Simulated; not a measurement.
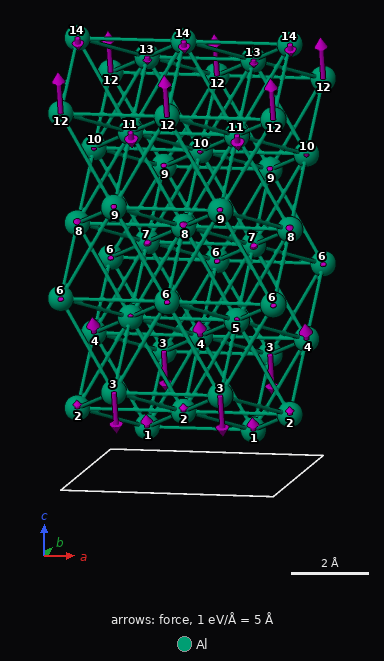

Starting geometry of a slab of composition Al (cut from the Fm-3m phase) with the computed forces as purple arrows. A ball-and-stick model of the 2 × 1 repeat of the cell, outlined in the plane, without the vacuum, seen slightly off an axis.

Case: (2 1 1) slab, atoms relaxed. The slab is the (2 1 1) face of Al.

Method: DFT PBEsol, scalar-relativistic, plane waves, PAW. Set-up: plane-wave cutoff 420 eV; k-point mesh 12 × 5 × 1; occupations gaussian; smearing width 0.1 eV; no spin polarisation; dipole correction; atoms relaxed in a fixed cell; force threshold 0.02 eV/Å; at most 60 steps.

Is this structure relaxed? If not, where do the atoms go?

It isn't relaxed: the largest force vector, on Al atoms, is 0.25 eV/Å. The atoms end up moving mostly along the starting forces (cosine between the two patterns 0.89). The energy falls by 35.6 meV per cell of the calculation in 2 geometry steps. The largest force component goes from 0.24 to 0.011 eV/Å. The largest moves relative to the structure's centre, 0.10 Å, are those of Al3 and Al12. Al3 goes along the normal (−c). The cell stays as it was. Near-neighbour distances that change, for instance: Al3–Al6 2.839 → 2.906 Å, Al10–Al12 2.839 → 2.896 Å, Al12–Al14 2.839 → 2.790 Å, Al11–Al12 2.839 → 2.887 Å. The run took 2 min on 1 thread of Arm Neoverse V2, on a shared host, peak memory 0.67 GiB.
